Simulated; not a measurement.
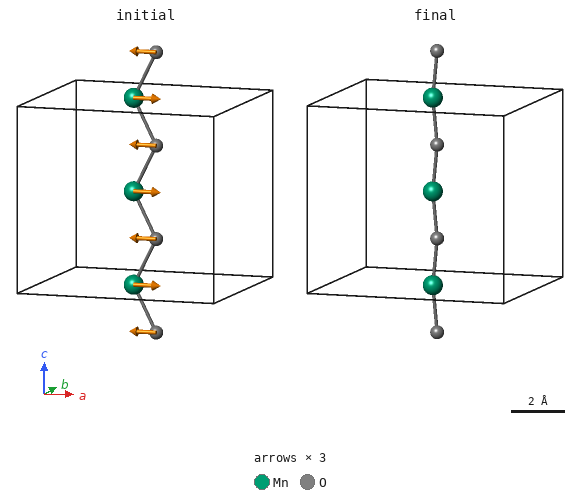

The structure of a wire of composition MnO before (left) and after (right) a relaxation, at one scale. The orange arrows give the displacements (the part carried along by the change of the cell is left out), magnified 3 times.

Style: ball-and-stick. Shown: the 2 repeat of the cell, with the vacuum cut short, slightly off an axis.

Case: zigzag chain of atoms.

The calculation used DFT PBE, scalar-relativistic, plane waves, PAW.

Input
```yaml
crystal:
  lattice:
    - [9.9, 0.0, 0.0]
    - [0.0, 9.3, 0.0]
    - [0.0, 0.0, 3.5985559042]
  atoms:
    - { symbol: Mn, position: [0.4545636881, 0.5, 0.0], spin: 4.44 }
    - { symbol: O, position: [0.5454363119, 0.5, 0.5], spin: 0.5 }
basis:
  ecutwfc: 420
kpoints:
  mp_grid: { grid: [1, 1, 18] }
hamiltonian:
  xc: pbe
scf:
  occupations: { method: gaussian, width: 0.05 }
output:
  forces: true
  stress: true
  eigenvalues: true
  populations: true
  write_density: true
  write_potential: true
  elf: true
  volumetric_format: npy
magnetization:
  spin_polarized: true
relax:
  adjacent_minimum: "off"
  f_tol: 0.01
  max_steps: 45
  cell: { fix: [a, b, alpha, beta, gamma], stress_tol: 0.03 }
```

Command:
```bash
dft run input.yaml --threads 2 --pin off --max-ram 5120MiB --backend cpu --events-out ev --progress --plain --runs-dir out
```

### Describe what moved and what it gained.

The largest moves relative to the structure's centre, 0.36 Å, are those of Mn1 and O2. By element the largest moves are Mn 0.36 Å, O 0.36 Å. Along the periodic axis the drawn cell goes c 7.197 → 7.223 Å (+0.4 %). Among the contacts that change: Mn1–O2 2.012 → 1.814 Å. Bond angles that change, for instance: O2–Mn1–O2 126.9° → 169.0°, Mn1–O2–Mn1 126.9° → 169.0°. Over 6 accepted moves (8 points after the start) the energy falls by 0.898 eV per cell of the calculation. The largest force component goes from 2.9 to 0.00034 eV/Å. The line search rejected the trial step at point 6 of the run, counted from 0. At 1 point the geometry stayed and the basis and grid were re-selected for the new cell (energy shift of 0.3 meV per cell of the calculation at most each time). Cost: 35 s on 2 threads of Intel(R) Xeon(R) 6975P-C (Granite Rapids), with other jobs on the host, peak memory 0.61 GiB.
